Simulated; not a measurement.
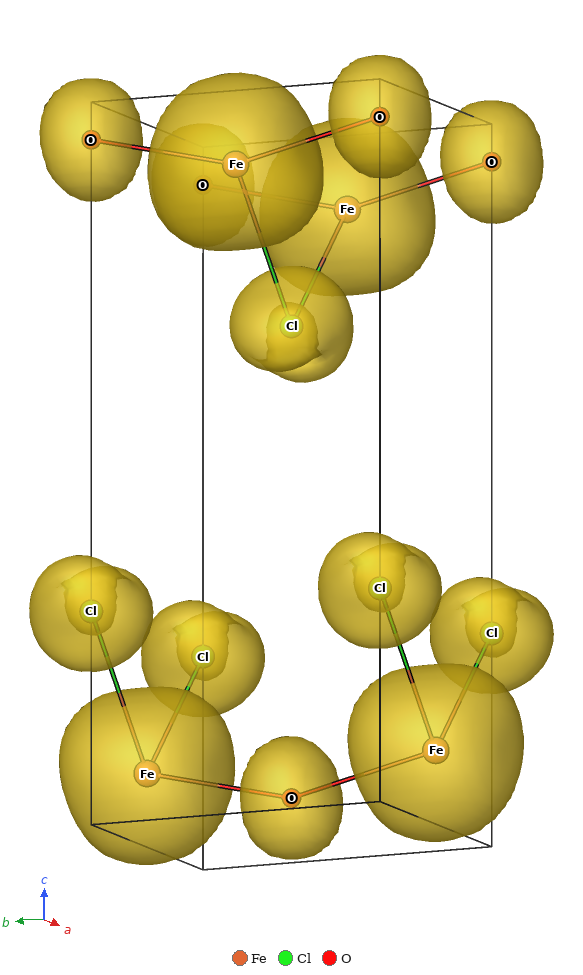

Figure. FeClO. Isosurfaces of the magnetisation density (up minus down) at +0.06 (yellow) and −0.06 e/Å³ (cyan), seen at an oblique angle. Sticks mark near contacts.

Space group Pmmn; a structure from a database of computed crystals, not necessarily the ambient phase; started from the database_59 prototype, which need not be the ambient phase; the SCF solution may not be the lowest one; the program warned that another magnetic order may lie lower; spin-polarised.

Theory: DFT PBE, scalar-relativistic, plane waves, PAW.

Where is the spin, and how is it ordered?

The spin density sits on Fe: +3.4 μB (×2) in one cell of 6 atoms, with smaller moments on other sites: Cl (up to +0.23 μB) and O (up to +0.31 μB): parallel moments (a ferromagnetic arrangement) in this solution. The cell of the calculation (6 atoms) carries 8.9 μB of net spin moment. Only one sign reaches the isovalue.

Time and hardware: the PBE cell relaxation behind this (6 atoms in its input) needed 3.4 min on one thread of Arm Neoverse V1, with a peak memory of 0.96 GiB. The host was shared, so the time is rough. The program was a development build.
